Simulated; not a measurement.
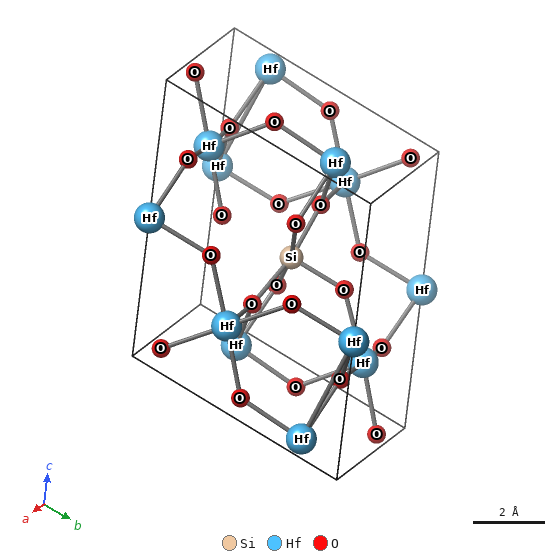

We look at a ball-and-stick model of the crystal slightly off an axis. Lines trace the edges of the supercell. The host is HfO2, in a cell of 24 sites, and the cell carries a charge of -1.

**What kind of defect was put in?**

Silicon on a hafnium site (a substitutional impurity). It is bonded to five O in a distorted square pyramidal arrangement at about 1.8 to 1.9 Å. Some metal-metal contacts may not be counted.

Run with DFT PBEsol, scalar-relativistic, plane waves, PAW and these settings: plane waves up to 420 eV, a 2×2×2 k-point mesh, Gaussian smearing of 0.01 eV, collinear spins.

**Does the defect carry a magnetic moment?**

Yes, a net moment of 0.2 μB per cell in this solution, though bands are partly filled on the k-mesh, so it needn't be a moment of the defect.

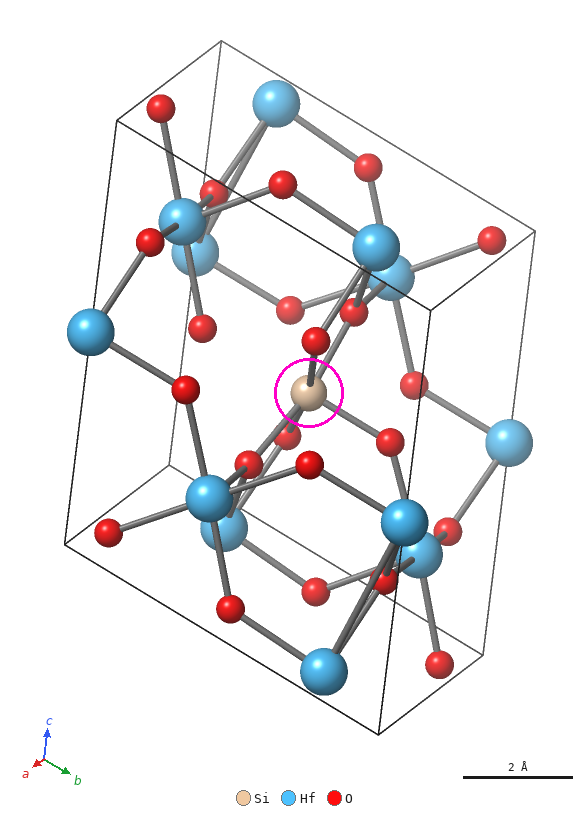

The same cell with a ring at the defect's site.

The atoms were relaxed in the host's cell with DFT PBEsol, scalar-relativistic, plane waves, PAW.

The PBEsol relaxation behind this (24 atoms in its input) took 29 s on 4 threads of AMD EPYC 9R45 (Zen 5), with a peak memory of 1.7 GiB. Launch command: `dft run input.yaml --threads 4 --pin off --max-ram 10240MiB --backend cpu --events-out ev --progress --plain --runs-dir out`. The machine was shared, so the time is rough. The program was a development build.
